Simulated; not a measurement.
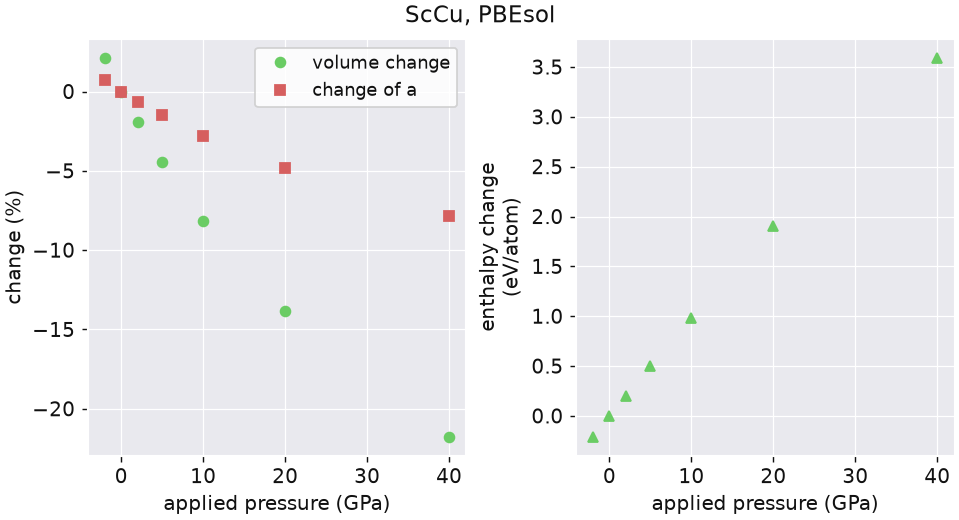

The figure shows the volume change, change of a and enthalpy change against applied pressure for ScCu, space group Pm-3m (No. 221).

Cell as given: a = 3.209 Å, b = 3.209 Å, c = 3.209 Å, α = 90.00°, β = 90.00°, γ = 90.00°; 2 atoms.

Calculation: volume, enthalpy and cell of a crystal along a series of hydrostatic pressures at zero temperature, keeping its symmetry; changes are against the given cell; the k mesh follows the cell and the gap; plane waves with PAW datasets, Γ-centred k mesh; energies extrapolated to zero smearing. Level: PBEsol, no spin polarisation.

- wave cutoff: 420 eV
- occupations: Gaussian
- k mesh at zero pressure: 14×14×14
- smearing width at zero pressure: 0.1 eV

The change of b equals the change of a; the change of c equals the change of a.

Give the values behind the plot as a table.

```
applied pressure (GPa)  volume change (%)  change of a (%)  enthalpy change (eV/atom)
                    -2               2.14             0.71                      -0.21
                     0               0.00             0.00                       0.00
                     2              -1.91            -0.64                       0.20
                     5              -4.46            -1.51                       0.50
                    10              -8.14            -2.79                       0.99
                    20             -13.84            -4.84                       1.90
                    40             -21.76            -7.85                       3.59
```

Time and hardware: 7 timed runs behind this (inputs of 2 atoms) took 8.1 to 15 s of wall time each (median 13 s), on 1 to 2 threads of Intel Xeon Platinum 8259CL (Skylake/Cascade Lake), where recorded. Among them: PBEsol cell relaxation, 13 s on 2 threads. Some hosts were shared, and the program was a development build.
